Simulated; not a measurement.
SrZrN2

```
Sr Zr N
1.0
     3.31294    0.00000    0.00000
    -1.65647    2.86909    0.00000
     0.00000    0.00000   17.43739
Sr Zr N
3 3 6
Direct
  0.00000 0.00000 0.00000
  0.66667 0.33333 0.33333
  0.33333 0.66667 0.66667
  0.33333 0.66667 0.16667
  0.00000 0.00000 0.50000
  0.66667 0.33333 0.83333
  0.66667 0.33333 0.09896
  0.33333 0.66667 0.43229
  0.00000 0.00000 0.76563
  0.00000 0.00000 0.23437
  0.66667 0.33333 0.56771
  0.33333 0.66667 0.90104
```

Space group R-3m; a structure from a database of computed crystals, not necessarily the ambient phase; changed on purpose from its base cell (volume × 0.94, shape and atoms relaxed); computed pressure about 11 GPa in this cell.

These are results of DFT PBE, scalar-relativistic, plane waves, PAW, not measurements.

Core electrons are frozen (PAW), and the valence fields are smoothed inside the atomic spheres.

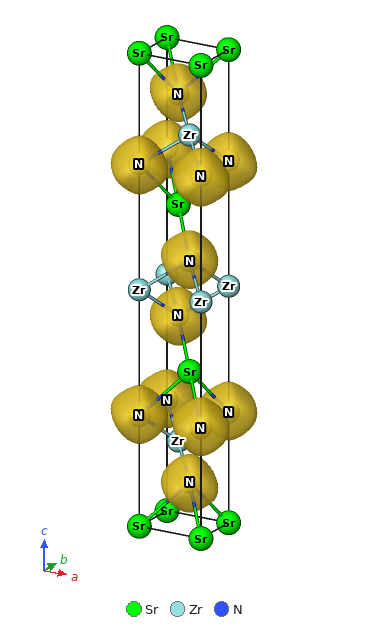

Figure 1. Isosurface of the ELF at 0.65 (yellow), seen slightly off an axis. Core shells and regions of very low density are left out. Sticks mark near contacts.

Q: Identify the bonds, lone pairs and shells in this picture.

A: The ELF exceeds this value in six regions wrapped around N (the valence shell of each), counted in one cell of 12 atoms. Any copies at cell faces, edges or corners count once. Along the contacts the grid gives the following. Zr–N (2.25 Å): the ELF peaks at about 0.80 in the valence shell of N, 0.6 Å from its nucleus, and drops to about 0.20 between the two atoms (no localised pair shows between them). Sr–N (2.58 Å): the ELF peaks at about 0.80 in the valence shell of N, 0.7 Å from its nucleus, and drops to about 0.10 between the two atoms: a largely ionic contact.

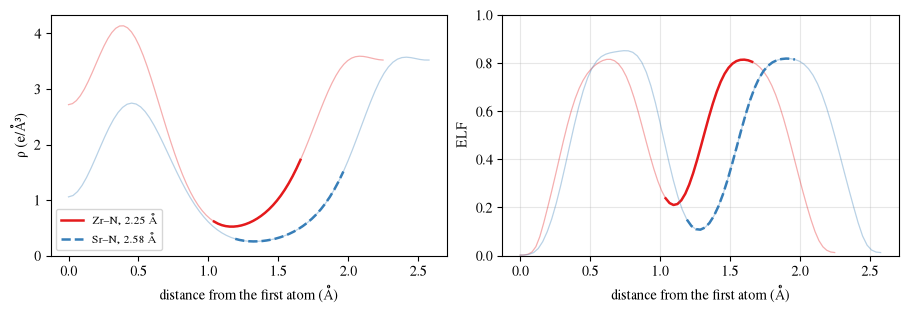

Figure 2. Valence charge density (pseudo) and ELF along straight lines between neighbouring atoms. Thin, pale parts lie inside the atomic spheres.

Q: Compare the contacts.

A: Zr–N (2.25 Å): ρ is about 0.53 e/Å³ halfway; the ELF peaks at about 0.80 in the valence shell of N, 0.6 Å from its nucleus, and drops to about 0.20 between the two atoms: no shared electron pair shows on this line.
Sr–N (2.58 Å): the density is about 0.26 e/Å³ at the midpoint; the ELF peaks at about 0.80 in the valence shell of N, 0.7 Å from its nucleus, and drops to about 0.10 between the two atoms: an ionic contact with no shared pair.

The PBE fixed-volume relaxation behind this (4 atoms in its input) took 39 s (wall time) on one thread of Intel Xeon 6975P-C (Granite Rapids). Command: `dft run input.yaml --threads 1 --pin off --max-ram 2560MiB --backend cpu --events-out ev --progress --plain --runs-dir out`. The host was shared, and the program was a development build.
